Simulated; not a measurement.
System: ScAl3.

Input

```
crystal:
  lattice:
    - [0.0, -4.0712986162, 0.0]
    - [0.0, 0.0, -4.0712986162]
    - [12.7138958485, 0.0, 0.0]
  atoms:
    - { symbol: Sc, position: [0.0, 0.0, 0.2401522266] }
    - { symbol: Sc, position: [0.0, 0.0, 0.5603765438] }
    - { symbol: Sc, position: [0.0, 0.0, 0.8806008609] }
    - { symbol: Al, position: [1.0, 0.5, 0.0800400681] }
    - { symbol: Al, position: [1.0, 0.5, 0.4002643852] }
    - { symbol: Al, position: [1.0, 0.5, 0.7204887023] }
    - { symbol: Al, position: [0.5, 0.5, 0.2401522266] }
    - { symbol: Al, position: [0.5, 0.5, 0.5603765438] }
    - { symbol: Al, position: [0.5, 0.5, 0.8806008609] }
    - { symbol: Al, position: [0.5, 1.0, 0.0800400681] }
    - { symbol: Al, position: [0.5, 1.0, 0.4002643852] }
    - { symbol: Al, position: [0.5, 1.0, 0.7204887023] }
basis:
  ecutwfc: 420
kpoints:
  mp_grid: { grid: [12, 12, 4] }
hamiltonian:
  xc: pbesol
scf:
  occupations: { method: gaussian, width: 0.15 }
output:
  forces: true
  stress: true
  eigenvalues: true
  write_density: true
  write_potential: true
  elf: true
  volumetric_format: npy
```

Run with:

```sh
dft run input.yaml --threads 2 --pin off --max-ram 5120MiB --backend cpu --events-out ev --progress --plain --runs-dir out
```

Below, planes, directions and counts refer to the conventional cell (a = 4.07 Å, b = 4.07 Å, c = 12.71 Å, α = 90.00°, β = 90.00°, γ = 90.00°).

Space group P4mm; a cell that goes back to a database of computed crystals (as listed there, or changed since), not necessarily the ambient phase; not relaxed (largest force 1.3 eV/Å); computed pressure about −2 GPa in this cell.

Computed with an electronic-structure code, DFT PBEsol, scalar-relativistic, plane waves, PAW.

Question: What will maps of the valence pseudo-density and electron localisation function show?

Answer: Sc–Al (2.88 Å): ρ at the midpoint is about 0.18 e/Å³; the ELF peaks at about 0.60 in the valence shell of Al, 1.0 Å from its nucleus, and is about 0.30 at the midpoint (no shared electron pair shows on this line).

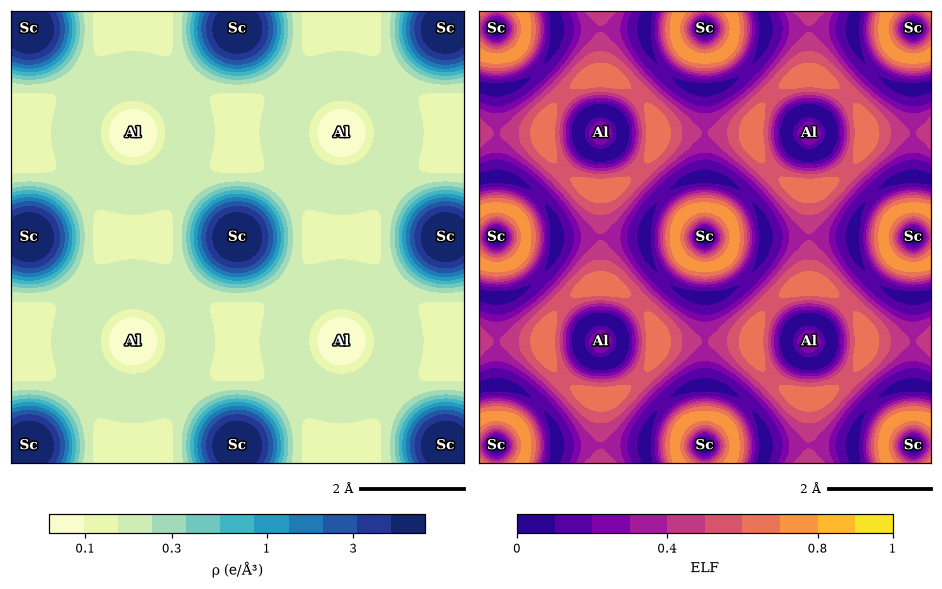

Computed valence pseudo-density and electron localisation function on the (001) plane of the conventional cell, in this order. 

In a PAW calculation such maps are meaningful between the atoms, not at the nuclei.

The PBEsol single point behind this (12 atoms in its input) needed 49 s of wall time on 2 threads of Arm Neoverse V1, with a peak memory of 0.79 GiB. The host was shared, so the time is rough. The program was a development build.
